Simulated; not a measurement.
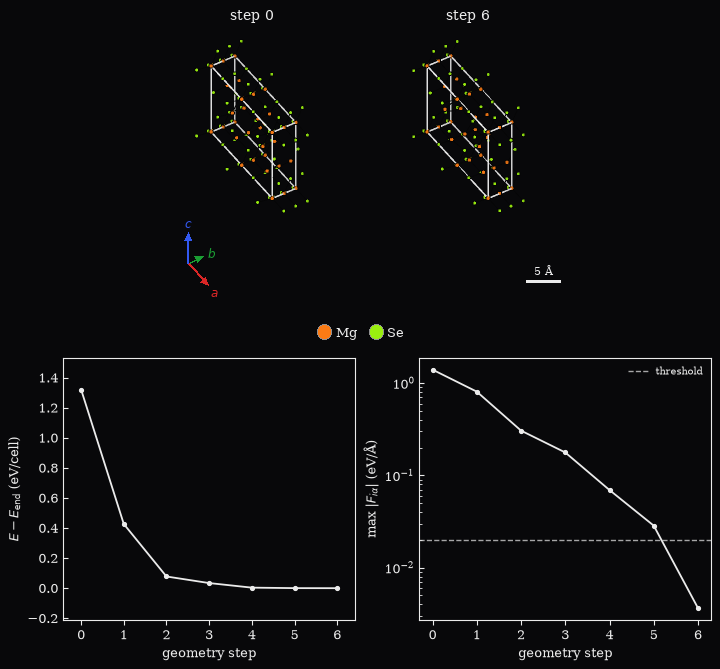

First and last geometry of a relaxation of a defect cell of composition Mg₈Se₇ (cell charge +2), with the history of the run. The picture is a ball-and-stick view of the conventional cell (2 times the calculation's cell) (origin shifted), seen slightly off an axis. Lengths and directions refer to the drawn axes.

Case: Se vacancy, atoms relaxed.

These are results of DFT PBEsol, scalar-relativistic, plane waves, PAW, not measurements. Set-up: plane-wave cutoff 420 eV; k-point mesh 4 × 4 × 4; occupations gaussian; smearing width 0.05 eV; no spin polarisation; atoms relaxed in a fixed cell; force threshold 0.02 eV/Å; at most 50 steps.

Read the history and describe the run.

Answer. It converged. The energy falls by 1.321 eV per cell of the calculation in 6 geometry steps. The largest force component goes from 1.4 to 0.0036 eV/Å. A Mg atom moves most: 0.76 Å along −a. By element the largest moves are Mg 0.76 Å, Se 0.19 Å. The lattice vectors keep their values. Among the contacts that change: Mg–Se 2.569 → 2.472 Å, Mg–Se 2.576 → 2.502 Å, Mg–Se 2.576 → 2.628 Å, Mg–Se 2.569 → 2.609 Å. Bond angles that change, for instance: Mg–Se–Mg 108.5° → 86.7°, Mg–Se–Mg 110.4° → 92.3°, Mg–Se–Mg 108.5° → 123.3°. Cost: 4.1 min on 4 threads of Arm Neoverse V1, on a shared host, peak memory 1.7 GiB.

Limits of the set-up: the periodic images lie only 8.0 Å apart, so the values are limited by the cell's size; the cell is charged, on a uniform background, and energies carry no finite-size correction.
